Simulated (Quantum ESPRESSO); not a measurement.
## A series of single points on MgO2

System: MgO2 (Pa-3, 12 atoms in the cell).
Method: Kohn-Sham DFT of a periodic cell, PBE, SSSP 1.3 efficiency PBE, no spin polarisation (Quantum ESPRESSO 7.5).

The 7 runs differ only in the geometry, by an even scaling of the cell at fixed fractional positions. The structure derives from a Materials Project entry.

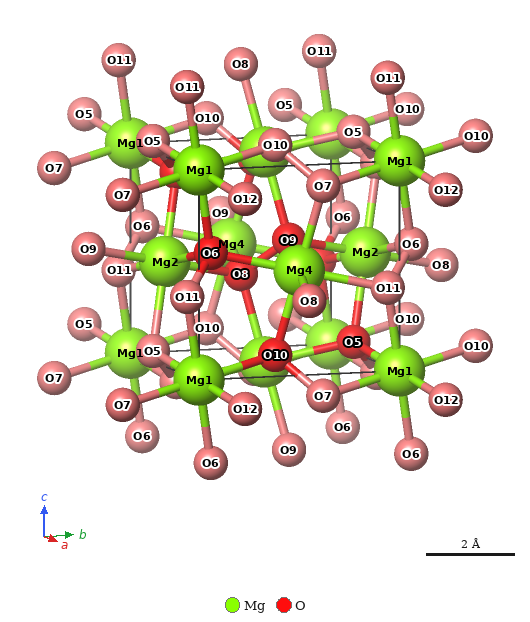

Figure 1. The structure of run 4 (ball-and-stick view of the cell of the calculation, seen slightly off an axis; neighbours outside the cell are drawn fainter; atoms are numbered from 1 in the order of the input).

## Input of run 4
```
&CONTROL
  calculation = 'scf'
  prefix = 'pwscf'
  outdir = './tmp'
  pseudo_dir = './pseudo'
  tprnfor = .true.
  tstress = .true.
  disk_io = 'nowf'
/
&SYSTEM
  ibrav = 0
  nat = 12
  ntyp = 2
  ecutwfc = 55
  ecutrho = 440
  nbnd = 38
  occupations = 'smearing'
  smearing = 'fd'
  degauss = 0.00367493
/
&ELECTRONS
  conv_thr = 2.4d-09
  electron_maxstep = 120
  mixing_beta = 0.5
/
ATOMIC_SPECIES
Mg    24.3050 Mg.pbe-n-kjpaw_psl.0.3.0.UPF
O     15.9990 O.pbe-n-kjpaw_psl.0.1.UPF
CELL_PARAMETERS angstrom
   4.8286124700    0.0000000000    0.0000000000
   0.0000000000    4.8286124700    0.0000000000
   0.0000000000    0.0000000000    4.8286124700
ATOMIC_POSITIONS crystal
Mg     0.0000000000    0.0000000000    0.0000000000
Mg     0.5000000000    0.0000000000    0.5000000000
Mg     0.5000000000    0.5000000000    0.0000000000
Mg     0.0000000000    0.5000000000    0.5000000000
O      0.5894244400    0.9105755600    0.0894244400
O      0.9105755600    0.0894244400    0.5894244400
O      0.0894244400    0.5894244400    0.9105755600
O      0.4105755600    0.4105755600    0.4105755600
O      0.5894244400    0.5894244400    0.5894244400
O      0.9105755600    0.4105755600    0.0894244400
O      0.0894244400    0.9105755600    0.4105755600
O      0.4105755600    0.0894244400    0.9105755600
K_POINTS automatic
6 6 6 0 0 0
```

Command:
```bash
OMP_NUM_THREADS=1 mpirun -n 2 pw.x -nk 2 -in pw.in > pw.out
```

Lattice vectors (Å) and fractional positions of run 4:
```
   4.828612    0.000000    0.000000
   0.000000    4.828612    0.000000
   0.000000    0.000000    4.828612
Mg  0.000000  0.000000  0.000000
Mg  0.500000  0.000000  0.500000
Mg  0.500000  0.500000  0.000000
Mg  0.000000  0.500000  0.500000
O   0.589424  0.910576  0.089424
O   0.910576  0.089424  0.589424
O   0.089424  0.589424  0.910576
O   0.410576  0.410576  0.410576
O   0.589424  0.589424  0.589424
O   0.910576  0.410576  0.089424
O   0.089424  0.910576  0.410576
O   0.410576  0.089424  0.910576
```

Run 3 differs from it as follows:
```diff
-   4.8286124700    0.0000000000    0.0000000000
-   0.0000000000    4.8286124700    0.0000000000
-   0.0000000000    0.0000000000    4.8286124700
+   4.7962046984    0.0000000000    0.0000000000
+   0.0000000000    4.7962046984    0.0000000000
+   0.0000000000    0.0000000000    4.7962046984
```

## Results, with one run withheld

| run | volume per atom (Å³) | free energy per atom, from the lowest run given (meV) | pressure (GPa) | gap on the mesh (eV) |
| --- | --- | --- | --- | --- |
| 1 | 8.819 | 43.44 | 16.55 | 4.34 |
| 2 | 9.007 | 26.27 | 12.36 | 4.21 |
| 3 | 9.194 | ? | ? | ? |
| 4 | 9.382 | 5.49 | 5.14 | 3.97 |
| 5 | 9.569 | 1.02 | 2.06 | 3.85 |
| 6 | 9.757 | 0.00 | −0.72 | 3.75 |
| 7 | 9.945 | 2.10 | −3.25 | 3.64 |

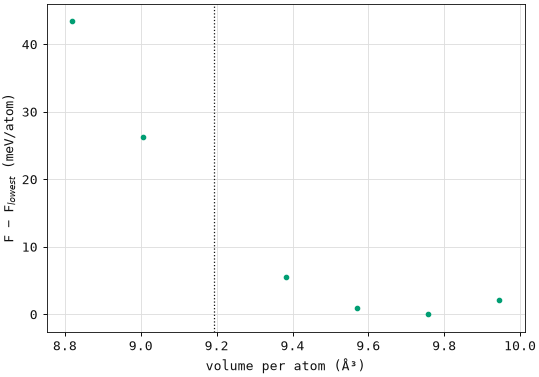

Figure 2. Free energy per atom of the runs given; the dotted line marks run 3.

Fit the runs given and predict run 3.

A cubic polynomial in V^(−2/3) (the Birch–Murnaghan form), fitted to the 6 runs given, misses them by at most 0.01 meV per atom. With x = V^(−2/3) − 0.22453 Å⁻², it reads F = 4.9327 + 2000.2 x + 2.0024e+05 x² + 21527 x³ (meV per atom). At run 3 it gives 13.81 meV per atom, and the run itself gives 13.77. The slope of the fit gives a pressure −dF/dV of 8.82 GPa there, and the run prints 8.57 GPa. The two needn't agree exactly: the fit is approximate, and the printed stress carries an error of its own. The fit has its minimum at 9.722 Å³ per atom, where V d²F/dV² gives 141 GPa. Cell shape and fractional positions are held, so this is the stiffness under even scaling; the relaxed bulk modulus wasn't computed. The gap on the mesh goes, without turning, from 4.34 eV in run 1 to 3.64 eV in run 7; run 3 has 4.08 eV. These are gaps of this functional on this mesh, which can miss the band edges; they aren't the measured gap.

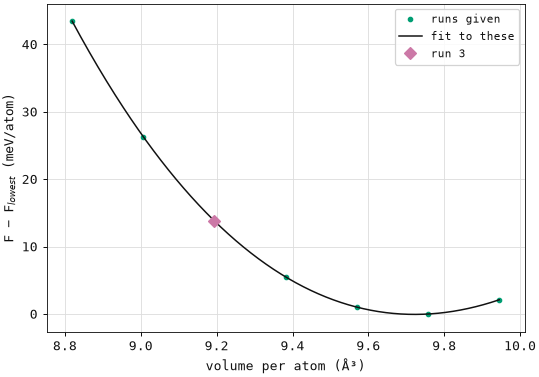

Figure 3. The fit and the withheld run.

## Some lines of the output (run 3)
```
[...]
     total energy              =    -467.88486872 Ry
     total energy              =    -468.12102774 Ry
     total energy              =    -468.12803707 Ry
     total energy              =    -468.12958112 Ry
     total energy              =    -468.13136653 Ry
     total energy              =    -468.13140212 Ry
     total energy              =    -468.13140379 Ry
     total energy              =    -468.13140415 Ry
     total energy              =    -468.13140419 Ry
     the Fermi energy is     7.6064 ev
!    total energy              =    -468.13140419 Ry
     The total energy is F=E-TS. E is the sum of the following terms:
     Computing stress (Cartesian axis) and pressure
          total   stress  (Ry/bohr**3)                   (kbar)     P=       85.75
```

Time and hardware: 7 timed runs behind this (PBE single point; inputs of 12 atoms) needed 48 to 52 s of wall time each (median 52 s), on 2 MPI ranks of Arm Neoverse V2. The hosts were shared with other jobs, which can slow a run.
